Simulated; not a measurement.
System: rocksalt KI, space group Fm-3m, 2 atoms in the primitive cell.

```xyz
2
Lattice="0.0000 3.5328 3.5328 3.5328 0.0000 3.5328 3.5328 3.5328 0.0000" Properties=species:S:1:pos:R:3 pbc="T T T"
I     3.5328    3.5328    3.5328
K     0.0000    0.0000    0.0000
```

Computed with an electronic-structure code: PBE, built-in PAW, no spin polarisation, no spin-orbit coupling, 7×7×7 k mesh, 420 eV cutoff, Fermi-Dirac smearing of 0.05 eV.

What will the band structure and density of states look like? The path is Γ–X–W–K–Γ–L–U–W–L–K|U–X.

The bands leave a gap. The gap along this path is 3.97 eV and direct: both edges lie at Γ. Three bands meet at the valence-band top at Γ: it is triply degenerate (spin aside). The top valence band spans 0.6 eV and the lowest conduction band 2.5 eV. The direct gaps are 5.86 eV at L, 6.00 eV at K and 6.00 eV at U.

Spin-orbit coupling is left out, which matters for I. LDA, GGA and most meta-GGA functionals understate gaps.

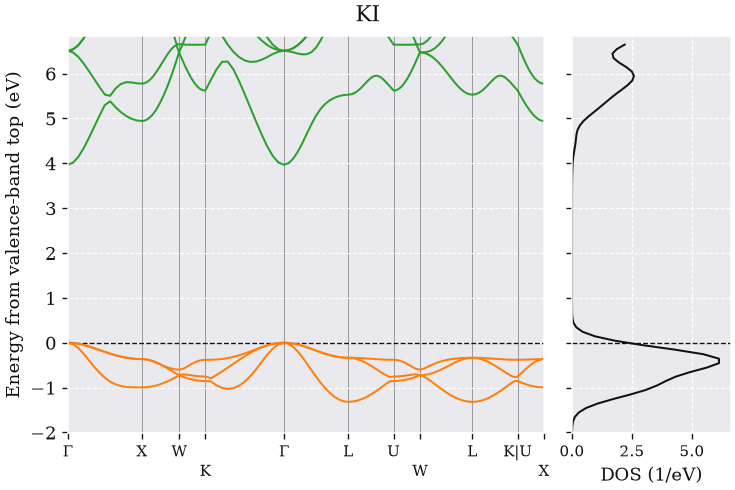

Band structure and density of states. Energies are counted from the top of the valence band. The DOS curve is built from the levels of the k mesh with Gaussians 0.55 eV wide, which also blur the band edges; ripples of that width can come from the mesh.

Time and hardware: the PBE band structure behind this (2 atoms in its input) took 3.1 s on 2 threads of Intel Xeon Platinum 8375C (Ice Lake), with a peak memory of 0.45 GiB. The command was `dft run input.yaml --threads 2 --pin off --max-ram 5632MiB --backend cpu --events-out ev --progress --plain --runs-dir out`. The host was shared, and the program was a development build.
